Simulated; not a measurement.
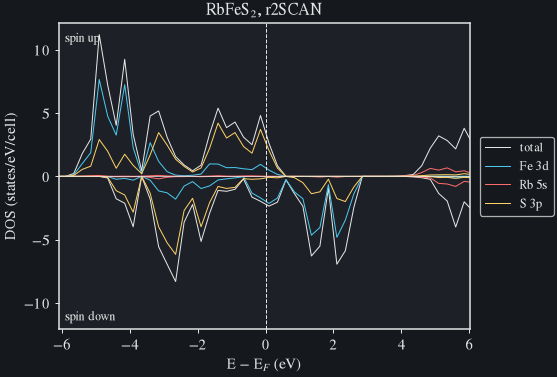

Density of states. Energies are counted from the Fermi level. The partial curves are projected on Löwdin-orthogonalised atomic shells. Spin-down states are drawn negative.

System: RbFeS₂, space group C2/c, 8 atoms in the cell, a database entry, rescaled.

```cif
data_structure
_symmetry_space_group_name_H-M 'P 1'
_symmetry_Int_Tables_number 1
_cell_length_a 6.8270
_cell_length_b 6.8270
_cell_length_c 5.3917
_cell_angle_alpha 78.670
_cell_angle_beta 78.670
_cell_angle_gamma 116.737
_cell_volume 208.08
loop_
_atom_site_label
_atom_site_type_symbol
_atom_site_fract_x
_atom_site_fract_y
_atom_site_fract_z
_atom_site_occupancy
Fe1 Fe 0.00000 0.00000 0.75000 1
Fe2 Fe 0.00000 0.00000 0.25000 1
Rb1 Rb 0.35500 0.64500 0.75000 1
Rb2 Rb 0.64500 0.35500 0.25000 1
S1 S 0.31200 0.10600 0.90000 1
S2 S 0.89400 0.68800 0.60000 1
S3 S 0.68800 0.89400 0.10000 1
S4 S 0.10600 0.31200 0.40000 1
```

Computed with an electronic-structure code: DFT with r2SCAN, PAW plane waves, spin-polarised, 3×3×4 k mesh.

**What is the density of states at the Fermi level?**

It is a metal. The density of states at the Fermi level is about 5.9 per eV and cell (mean within 0.25 eV), or 0.73 per atom.

**Where is the centre of the Fe 3d band?**

Over the range shown, the centre of the Fe 3d weight lies 1.7 eV below the Fermi level, and about 65 % of the shell is filled. The centres of the two spins are 4.3 eV apart (the exchange splitting).

This magnetic state lies 144 meV an atom above the lowest one found.

Run time: the run behind this (8 atoms in its input) took 3.2 min on one thread (processor not recorded). The program was a development build.
